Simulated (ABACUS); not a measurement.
## Run report: Al, geometry relaxation

System: Al (1 atom in the cell).
Method: Kohn-Sham DFT of a periodic cell, PW91, PseudoDojo NC SR 0.4.1 PBE standard, no spin polarisation (ABACUS 3.10.1).

The structure derives from an entry of the Crystallography Open Database.

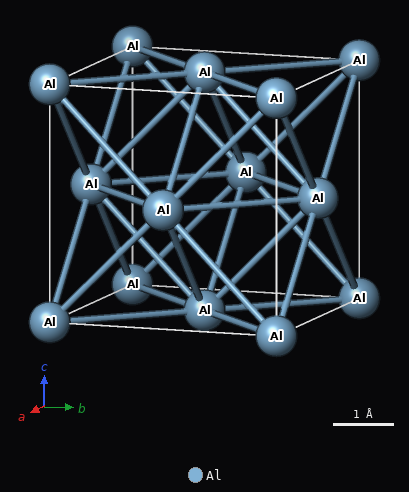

**Figure 1.** The structure as given in the input (ball-and-stick view of the cell 4 times as large as that of the calculation, set on its symmetry axes, seen slightly off an axis). Near neighbours in the crystal (not all of them lie inside the picture): Al has 12 Al at 2.86 Å.

Input file
```python
"""Relaxation by an ASE optimiser with ABACUS as a small file-based calculator."""
import re
import subprocess
import numpy as np
from ase.calculators.calculator import Calculator, all_changes
from ase.filters import FrechetCellFilter
from ase.io import read
from ase.optimize import BFGS
from ase.stress import full_3x3_to_voigt_6_stress
from ase.units import Bohr, GPa

atoms = read("POSCAR")
atoms = atoms[(-atoms.numbers).argsort(kind="stable")]  # ABACUS lists atoms element by element
pseudo = {'Al': 'Al.upf'}
orbital = {}
magmoms = None
kmesh = [9, 9, 9]
params = {
    'suffix': 'Al',
    'calculation': 'scf',
    'basis_type': 'pw',
    'pseudo_dir': './',
    'symmetry': 1,
    'dft_functional': 'GGA_X_PW91+GGA_C_PW91',
    'ecutwfc': 41,
    'pseudo_rcut': 10,
    'nspin': 1,
    'nbands': 6,
    'ks_solver': 'dav',
    'smearing_method': 'fd',
    'smearing_sigma': 0.00367493,
    'scf_thr': 1e-08,
    'scf_nmax': 100,
    'mixing_type': 'broyden',
    'mixing_beta': 0.7,
    'cal_force': 1,
    'cal_stress': 1,
    'kpar': 4,
}


def write_input(atoms):
    symbols = atoms.get_chemical_symbols()
    elements = list(dict.fromkeys(symbols))
    lines = ["ATOMIC_SPECIES"] + [f"{e} {atoms.get_masses()[symbols.index(e)]:.4f} {pseudo[e]}" for e in elements]
    if orbital:
        lines += ["", "NUMERICAL_ORBITAL"] + [orbital[e] for e in elements]
    lines += ["", "LATTICE_CONSTANT", f"{1 / Bohr:.10f}", "", "LATTICE_VECTORS"]
    lines += [" ".join(f"{x:.10f}" for x in v) for v in atoms.cell]
    lines += ["", "ATOMIC_POSITIONS", "Direct"]
    for e in elements:
        lines += ["", e, "0.0", str(symbols.count(e))]
        for i, p in enumerate(atoms.get_scaled_positions(wrap=False)):
            if symbols[i] == e:
                mag = "" if magmoms is None else " mag " + " ".join(str(x) for x in (magmoms[i] if isinstance(magmoms[i], list) else [magmoms[i]]))
                lines.append(" ".join(f"{x:.10f}" for x in p) + " 1 1 1" + mag)
    open("STRU", "w").write("\n".join(lines) + "\n")
    open("KPT", "w").write("K_POINTS\n0\nGamma\n%d %d %d 0 0 0\n" % tuple(kmesh))
    open("INPUT", "w").write("INPUT_PARAMETERS\n" + "".join(f"{k:<20s}{v}\n" for k, v in params.items()))


class Abacus(Calculator):
    implemented_properties = ["energy", "free_energy", "forces", "stress"]

    def calculate(self, atoms=None, properties=("energy",), system_changes=all_changes):
        super().calculate(atoms, properties, system_changes)
        write_input(self.atoms)
        subprocess.run(['mpirun', '-np', '4', 'abacus'], check=True)
        log = open("OUT.Al/running_scf.log").read()
        if "charge density convergence is achieved" not in log:
            raise RuntimeError("SCF not converged")
        rows = lambda title, n: np.array([l.split()[-3:] for l in log.split(title)[-1].split("\n")[2:2 + n]], float)
        energy = float(re.findall(r"FINAL_ETOT_IS (\S+)", log)[-1])
        stress = -rows("TOTAL-STRESS", 3) / 10 * GPa  # ABACUS prints kbar, compression positive
        self.results = dict(energy=energy, free_energy=energy, forces=rows("TOTAL-FORCE", len(self.atoms)), stress=full_3x3_to_voigt_6_stress(stress))


atoms.calc = Abacus()
opt = BFGS(FrechetCellFilter(atoms), logfile="opt.log", trajectory="relax.traj")
print("optimiser converged:", opt.run(fmax=0.03, steps=60))
```

File POSCAR
```
Al
1.0
    0.0000000000      2.0248050000      2.0248050000
    2.0248050000      0.0000000000      2.0248050000
    2.0248050000      2.0248050000      0.0000000000
Al
1
Direct
    0.0000000000      0.0000000000      0.0000000000
```

File INPUT
```
INPUT_PARAMETERS
suffix              Al
calculation         scf
basis_type          pw
pseudo_dir          ./
symmetry            1
dft_functional      GGA_X_PW91+GGA_C_PW91
ecutwfc             41
pseudo_rcut         10
nspin               1
nbands              6
ks_solver           dav
smearing_method     fd
smearing_sigma      0.00367493
scf_thr             1e-08
scf_nmax            100
mixing_type         broyden
mixing_beta         0.7
cal_force           1
cal_stress          1
kpar                4
```

File STRU
```
ATOMIC_SPECIES
Al 26.9815 Al.upf

LATTICE_CONSTANT
1.8897261258

LATTICE_VECTORS
0.0000000000 2.0260313063 2.0260313063
2.0260313063 0.0000000000 2.0260313063
2.0260313063 2.0260313063 0.0000000000

ATOMIC_POSITIONS
Direct

Al
0.0
1
0.0000000000 0.0000000000 -0.0000000000 1 1 1
```

File KPT
```
K_POINTS
0
Gamma
9 9 9 0 0 0
```

Run on 4 threads of Intel Xeon @ 2.50GHz (Skylake/Cascade Lake), 16 GiB of memory available, shared host.

Launched with:
```bash
OMP_NUM_THREADS=1 python run_abacus.py > log
```

Log
```
ABACUS v3.10.1

               Atomic-orbital Based Ab-initio Computation at UStc

 ------------------------------------------------------------------------------------

 READING GENERAL INFORMATION
                           global_out_dir = OUT.Al/
                           global_in_card = INPUT
                               pseudo_dir = ./
                              orbital_dir =
                                    DSIZE = 4
                                    GSIZE = 1

 READING UNITCELL INFORMATION
                                    ntype = 1
                  lattice constant (Bohr) = 1.88973
              lattice constant (Angstrom) = 1

 READING ATOM TYPE 1
                               atom label = Al
                      L=0, number of zeta = 1
                      L=1, number of zeta = 1
                      L=2, number of zeta = 1
             number of atom for this type = 1

                        TOTAL ATOM NUMBER = 1
DIRECT COORDINATES
    atom                   x                   y                   z     mag                  vx                  vy                  vz
taud_Al1            0.0000000000        0.0000000000        0.0000000000  0.0000        0.0000000000        0.0000000000        0.0000000000

                          Volume (Bohr^3) = 112.244
                             Volume (A^3) = 16.6329

 Lattice vectors: (Cartesian coordinate: in unit of a_0)
                   +0            +2.02603            +2.02603
             +2.02603                  +0            +2.02603
             +2.02603            +2.02603                  +0
 Reciprocal vectors: (Cartesian coordinate: in unit of 2 pi/a_0)
            -0.246788           +0.246788           +0.246788
            +0.246788           -0.246788           +0.246788
            +0.246788           +0.246788           -0.246788
 The esolver type has been set to : ksdft_pw

                PAO radial cut off (Bohr) = 10

 Read in pseudopotential file is Al.upf
                     pseudopotential type = NC
          exchange-correlation functional = PBE
                 nonlocal core correction = 1
                        valence electrons = 3
                                     lmax = 2
                           number of zeta = 2
                     number of projectors = 6
                           L of projector = 0
                           L of projector = 0
                           L of projector = 1
                           L of projector = 1
                           L of projector = 2
                           L of projector = 2
 XC functional updated to : GGA_X_PW91+GGA_C_PW91
          exchange-correlation functional = GGA_X_PW91+GGA_C_PW91
     initial pseudo atomic orbital number = 4

 SETUP THE ELECTRONS NUMBER
            electron number of element Al = 3
      total electron number of element Al = 3
            AUTOSET number of electrons:  = 3
                           occupied bands = 2
                                   NBANDS = 6
                                   NLOCAL = 9

 SETUP THE PLANE WAVE BASIS
 energy cutoff for charge/potential (unit:Ry) = 164
            fft grid for charge/potential = [ 24, 24, 24 ]
                        fft grid division = [ 1, 1, 1 ]
        big fft grid for charge/potential = [ 24, 24, 24 ]
                                     nbxx = 13824
                                     nrxx = 13824

 SETUP PLANE WAVES FOR CHARGE/POTENTIAL
                    number of plane waves = 3943
                         number of sticks = 337

 PARALLEL PW FOR CHARGE/POTENTIAL
     PROC   COLUMNS(POT)             PW
        1            337           3943
 --------------- sum -------------------
        1            337           3943
                            number of |g| = 83
                                  max |g| = 14.7997
                                  min |g| = 0

----------- Double Check Mixing Parameters Begin ------------
mixing_type: broyden
mixing_beta: 0.7
mixing_gg0: 1
mixing_gg0_min: 0.1
mixing_ndim: 8
----------- Double Check Mixing Parameters End ------------

 LATTICE VECTORS: (CARTESIAN COORDINATE: IN UNIT OF A0)
                   +0            +2.02603            +2.02603
             +2.02603                  +0            +2.02603
             +2.02603            +2.02603                  +0
                       right hand lattice = 1
                                   NORM_A = 2.86524
                                   NORM_B = 2.86524
                                   NORM_C = 2.86524
                           ALPHA (DEGREE) = 60
                           BETA  (DEGREE) = 60
                           GAMMA (DEGREE) = 60

 The lattice vectors have been changed (STRU_SIMPLE.cif)

(for optimal symmetric configuration:)
                             BRAVAIS TYPE = 3
                     BRAVAIS LATTICE NAME = 03. Cubic F (face-centered)
                                    ibrav = 3
                                    IBRAV = 3
                                  BRAVAIS = FACE CENTERED CUBIC
                       LATTICE CONSTANT A = 4.05206
Original cell was already a primitive cell.
                        ROTATION MATRICES = 48
              PURE POINT GROUP OPERATIONS = 48
                   SPACE GROUP OPERATIONS = 48
                              POINT GROUP = O_h
               POINT GROUP IN SPACE GROUP = O_h

 SETUP K-POINTS
                                    nspin = 1
                   Input type of k points = Monkhorst-Pack(Gamma)
                                   nkstot = 729
                       right hand lattice = 1
(for reciprocal lattice: )
                             BRAVAIS TYPE = 2
                     BRAVAIS LATTICE NAME = 02. Cubic I (body-centered)
                                    ibrav = 2
                       right hand lattice = 1
(for k-lattice: )
                             BRAVAIS TYPE = 2
                     BRAVAIS LATTICE NAME = 02. Cubic I (body-centered)
                                    ibrav = 2
                       right hand lattice = 1
                        ROTATION MATRICES = 48
                               nkstot_ibz = 35
K-POINTS REDUCTION ACCORDING TO SYMMETRY
     IBZ    DIRECT_X    DIRECT_Y    DIRECT_Z  WEIGHT  ibz2bz
       1  0.00000000  0.00000000  0.00000000  0.0014       0
       2  0.11111111  0.11111111  0.11111111  0.0110       1
       3  0.22222222  0.22222222  0.22222222  0.0110       2
       4  0.33333333  0.33333333  0.33333333  0.0110       3
       5  0.44444444  0.44444444  0.44444444  0.0110       4
       6  0.11111111  0.11111111  0.00000000  0.0082      10
       7  0.22222222  0.22222222  0.11111111  0.0329      11
       8  0.33333333  0.33333333  0.22222222  0.0329      12
       9  0.44444444  0.44444444  0.33333333  0.0329      13
      10 -0.44444444  0.44444444  0.44444444  0.0329      14
      11  0.44444444  0.33333333  0.33333333  0.0329      15
      12  0.22222222  0.22222222  0.33333333  0.0329      16
      13  0.22222222  0.11111111  0.11111111  0.0165      17
      14  0.22222222  0.22222222  0.00000000  0.0082      20
      15  0.33333333  0.11111111  0.33333333  0.0329      21
      16  0.44444444  0.44444444  0.22222222  0.0329      22
      17 -0.33333333  0.44444444  0.44444444  0.0329      23
      18 -0.44444444  0.33333333  0.33333333  0.0329      24
      19  0.44444444  0.22222222  0.22222222  0.0165      25
      20  0.33333333  0.33333333  0.00000000  0.0082      30
      21  0.44444444  0.44444444  0.11111111  0.0329      31
      22 -0.22222222  0.44444444  0.44444444  0.0329      32
      23 -0.33333333  0.33333333  0.33333333  0.0165      33
      24  0.44444444  0.44444444  0.00000000  0.0082      40
      25 -0.11111111  0.44444444  0.44444444  0.0165      41
      26  0.33333333  0.11111111  0.22222222  0.0329     102
      27  0.44444444  0.33333333  0.22222222  0.0658     103
      28 -0.44444444  0.44444444  0.33333333  0.0658     104
      29  0.44444444  0.33333333  0.11111111  0.0329     112
      30 -0.44444444  0.44444444  0.22222222  0.0658     113
[... 5 further k points ...]

                               nkstot now = 35
[... K-POINTS DIRECT COORDINATES: 35 rows ...]

           k-point number in this process = 9
       minimum distributed K point number = 8
[... stars of the k points ...]

[... K-POINTS CARTESIAN COORDINATES: 9 rows ...]

[... K-POINTS DIRECT COORDINATES: 9 rows ...]

 SETUP PLANE WAVES FOR WAVE FUNCTIONS
     energy cutoff for wavefunc (unit:Ry) = 41
              fft grid for wave functions = [ 24, 24, 24 ]
                    number of plane waves = 645
                         number of sticks = 97

 PARALLEL PW FOR WAVE FUNCTIONS
     PROC   COLUMNS(POT)             PW
        1             97            645
 --------------- sum -------------------
        1             97            645

 SETUP NONLOCAL PSEUDOPOTENTIALS IN PLANE WAVE BASIS
 Al non-local projectors:
 projector 1 L=0
 projector 2 L=0
 projector 3 L=1
 projector 4 L=1
 projector 5 L=2
 projector 6 L=2
      TOTAL NUMBER OF NONLOCAL PROJECTORS = 18

 Init Non-Local PseudoPotential table :
 Init Non-Local-Pseudopotential done.

                                     npwx = 531

 Make real space PAO into reciprocal space.
       max mesh points in Pseudopotential = 1001
     dq(describe PAO in reciprocal space) = 0.01
                                    max q = 773

 number of pseudo atomic orbitals for Al is 2
WARNING: norm of atomic wavefunction # 1 of atomic type Al is 0.99999, renormalized
WARNING: norm of atomic wavefunction # 2 of atomic type Al is 0.998797, renormalized

 -------------------------------------------
 SELF-CONSISTENT
 -------------------------------------------
                                 init_chg = atomic

 PW ALGORITHM --------------- ION=   1  ELEC=   1--------------------------------
 Notice: Threshold on eigenvalues was too large.
 hsover_error=0.03 > DRHO=0.00541774
 Origin diag ethr = 0.01
 New diag ethr = 0.000180591

 Density error is 0.00540349344535
                          Error Threshold = 0.000180591439428
----------------------------------------------------------
     Energy           Rydberg                 eV
----------------------------------------------------------
 E_KohnSham     -4.6375179898        -63.0966692389
 E_Harris       -4.6157888517        -62.8010291482
 E_Fermi        0.5780389613         7.8646235401
----------------------------------------------------------

 PW ALGORITHM --------------- ION=   1  ELEC=   2--------------------------------

 Density error is 0.000654594977654
                          Error Threshold = 0.000180116448178
----------------------------------------------------------
     Energy           Rydberg                 eV
----------------------------------------------------------
 E_KohnSham     -4.6374063722        -63.0951506040
 E_Harris       -4.6291670433        -62.9830487827
 E_Fermi        0.5761159169         7.8384591781
----------------------------------------------------------

 PW ALGORITHM --------------- ION=   1  ELEC=   3--------------------------------

 Density error is 7.93948724628e-07
                          Error Threshold = 2.18198325885e-05
----------------------------------------------------------
     Energy           Rydberg                 eV
----------------------------------------------------------
 E_KohnSham     -4.6374247192        -63.0954002274
 E_Harris       -4.6374290885        -63.0954596750
 E_Fermi        0.5754320935         7.8291552831
----------------------------------------------------------

 PW ALGORITHM --------------- ION=   1  ELEC=   4--------------------------------

 Density error is 4.45389581215e-09
                          Error Threshold = 2.64649574876e-08
----------------------------------------------------------
     Energy           Rydberg                 eV
----------------------------------------------------------
 E_KohnSham     -4.6374264316        -63.0954235252
 E_KS(sigma->0) -4.6372410426        -63.0929011795
 E_Harris       -4.6374001547        -63.0950660102
 E_band         0.7645283796         10.4019422450
 E_one_elec     2.9117626518         39.6165632882
 E_Hartree      0.0075506137         0.1027313698
 E_xc           -2.1675476798        -29.4909991325
 E_Ewald        -5.3888212394        -73.3186743592
 E_entropy(-TS) -0.0003707778        -0.0050446914
 E_descf        0.0000000000         0.0000000000
 E_exx          0.0000000000         0.0000000000
 E_Fermi        0.5754563949         7.8294859207
----------------------------------------------------------

 charge density convergence is achieved
 final etot is -63.095423525 eV
 EFERMI = 7.8294859207 eV

 STATE ENERGY(eV) AND OCCUPATIONS    NSPIN == 1
 1/9 kpoint (Cartesian) = 0.0000 0.0000 0.0000 (531 pws)
       1       -3.21968     0.00274348
       2        20.4152        0.00000
       3        20.4152        0.00000
       4        20.4152        0.00000
       5        21.8182        0.00000
       6        21.8182        0.00000

 2/9 kpoint (Cartesian) = 0.027421 0.027421 0.027421 (516 pws)
       1       -2.88622      0.0219479
       2        16.6857    2.61510e-79
       3        19.5758        0.00000
       4        19.5758        0.00000
       5        22.5046        0.00000
       6        23.1376        0.00000

 3/9 kpoint (Cartesian) = 0.054842 0.054842 0.054842 (504 pws)
       1       -1.89042      0.0219479
       2        12.3144    2.43040e-41
       3        18.8026        0.00000
       4        18.8026        0.00000
       5        22.1936        0.00000
       6        22.9985        0.00000

 4/9 kpoint (Cartesian) = 0.082263 0.082263 0.082263 (492 pws)
       1      -0.245600      0.0219479
       2        8.35035    6.56447e-07
       3        18.5495        0.00000
       4        18.5495        0.00000
       5        21.1282        0.00000
       6        21.1282        0.00000

 5/9 kpoint (Cartesian) = 0.10968 0.10968 0.10968 (489 pws)
       1        2.02648      0.0219479
       2        4.90753      0.0219479
       3        18.8471        0.00000
       4        18.8471        0.00000
       5        19.7194        0.00000
       6        19.7194        0.00000

 6/9 kpoint (Cartesian) = 0.0000 0.0000 0.054842 (516 pws)
       1       -2.77523      0.0164609
       2        18.0208        0.00000
       3        18.0208        0.00000
       4        18.3181        0.00000
       5        20.8882        0.00000
       6        23.1377        0.00000

[... levels at 3 further k points ...]

------------------------------------------------------------------------------------------
 TOTAL-FORCE (eV/Angstrom)
------------------------------------------------------------------------------------------
                       Al1         0.0000000000         0.0000000000         0.0000000000
------------------------------------------------------------------------------------------

----------------------------------------------------------------
 TOTAL-STRESS (KBAR)
----------------------------------------------------------------
         2.6705811369        -0.0000000000        -0.0000000000
        -0.0000000000         2.6705811369         0.0000000000
        -0.0000000000         0.0000000000         2.6705811369
----------------------------------------------------------------
 TOTAL-PRESSURE: 2.670581 KBAR

 --------------------------------------------
 !FINAL_ETOT_IS -63.0954235251537199 eV
 --------------------------------------------
```

File opt.log
```
      Step          Energy          fmax
BFGS:    0      -63.095358        0.042382
BFGS:    1      -63.095424        0.027725
```

Trajectory as extended XYZ (Å, eV, eV/Å), 2 frames, from step=0 to step=1
```
1
Lattice="0.0000 2.0248 2.0248 2.0248 0.0000 2.0248 2.0248 2.0248 0.0000" Properties=species:S:1:pos:R:3:forces:R:3 step=0 energy=-63.09536 pressure_GPa=0.41
Al    0.0000    0.0000    0.0000    0.0000   0.0000   0.0000
1
Lattice="0.0000 2.0260 2.0260 2.0260 0.0000 2.0260 2.0260 2.0260 0.0000" Properties=species:S:1:pos:R:3:forces:R:3 step=1 energy=-63.09542 pressure_GPa=0.27
Al    0.0000    0.0000    0.0000    0.0000   0.0000   0.0000
```

Key numbers

```tsv
quantity	value
outcome	converged
space group (tolerance 0.01 Å)	Fm-3m (225)
electrons treated	3
free energy	−63.0954 eV
Fermi energy	7.829 eV
gap on the k-point mesh	none (metallic)
pressure	0.27 GPa
final volume	16.63 Å³
largest force (length of the vector) at the end	under 0.001 eV/Å
final cell	a = 2.865 Å, b = 2.865 Å, c = 2.865 Å, α = 60.00°, β = 60.00°, γ = 60.00°
wall time	2.7 s (CPU time 7.8 s)
peak memory	0.36 GiB
```
